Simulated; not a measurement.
**CrO2: density, localisation and related maps**

```
Cr O
1.0
     4.44805    0.00000    0.00000
     0.00000    4.52924    0.00000
     0.00000    0.00000    2.98596
Cr O
2 4
Cartesian
  2.2240 2.2646 1.4930
  0.0000 0.0000 0.0000
  3.5272 0.8597 1.4930
  0.9209 3.6695 1.4930
  3.1449 3.1244 0.0000
  1.3031 1.4049 0.0000
```

Space group Pnnm; a cell that goes back to a database of computed crystals (as listed there, or changed since), not necessarily the ambient phase; Hubbard U of 4 eV on Cr d only; spin-polarised.

Method: DFT PBE+U, scalar-relativistic, plane waves, PAW.

The density is the valence pseudo-density of a PAW calculation; it isn't the true density close to the nuclei.

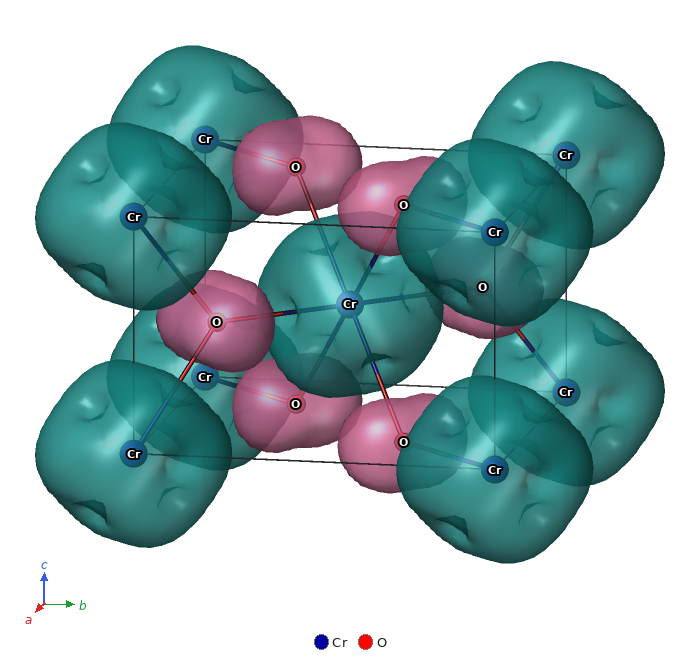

Figure 1. Isosurfaces of the magnetisation density (up minus down) at +0.06 (teal) and −0.06 e/Å³ (pink), seen slightly off an axis. Sticks mark near contacts.

**Where is the spin, and how is it ordered?**

The largest spin moments sit on Cr: +2.1 μB (×2) in one cell of 6 atoms, with smaller moments on O (up to −0.29 μB): parallel moments on the main sites in this solution. The cell of the calculation (6 atoms) carries 4.0 μB of net spin moment.

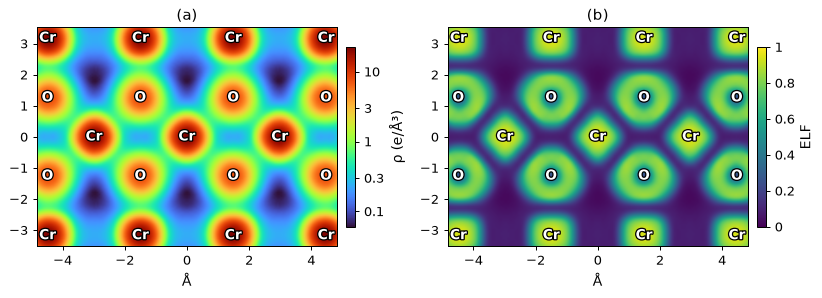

Figure 2. (a) valence charge density (pseudo); (b) electron localisation function on the (11̄0) plane of the conventional cell.

**What does the map show?**

- Atoms in the plane: Cr and O.
- Cr–O (1.92 Å): the density is about 0.73 e/Å³ at the midpoint; the ELF peaks at about 0.85 in the valence shell of O, 0.6 Å from its nucleus, and is about 0.20 at the midpoint: no shared electron pair shows on this line.
- Between the atoms the lowest density in this plane is 0.06 e/Å³.
- The features right at Cr lie inside the PAW spheres, where the map follows smoothed inner orbitals and isn't to be read closely.

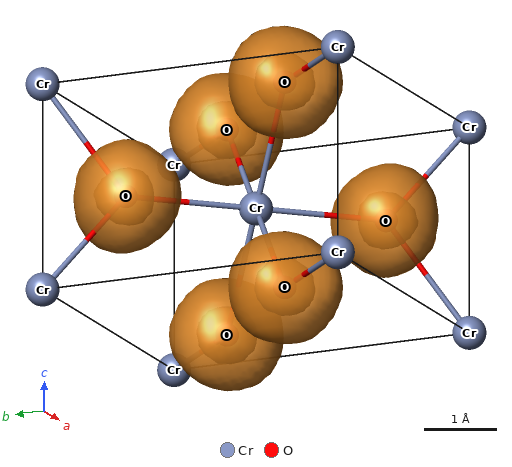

Figure 3. Isosurface of the electron localisation function at 0.75 (orange), seen at an oblique angle. Core shells and regions of very low density are left out. Sticks mark near contacts.

**Describe the localisation domains.**

At this value the surface marks out four regions wrapped around O (the valence shell of each), counted in one cell of 6 atoms. Any copies at cell faces, edges or corners count once.

**Does the calculation give a band gap?**

It has no gap at the Fermi level in this calculation; for some compounds with open d or f shells that is a failure of the functional, or of the magnetic order tried, and not a property.

Run time: the PBE+U single point behind this (6 atoms in its input) took 2.3 min (wall time) on one thread of Arm Neoverse V1, with a peak memory of 0.95 GiB. The command was `dft run input.yaml --threads 1 --pin off --max-ram 2560MiB --backend cpu --events-out ev --progress --plain --runs-dir out`. The host was shared, and the program was a development build.
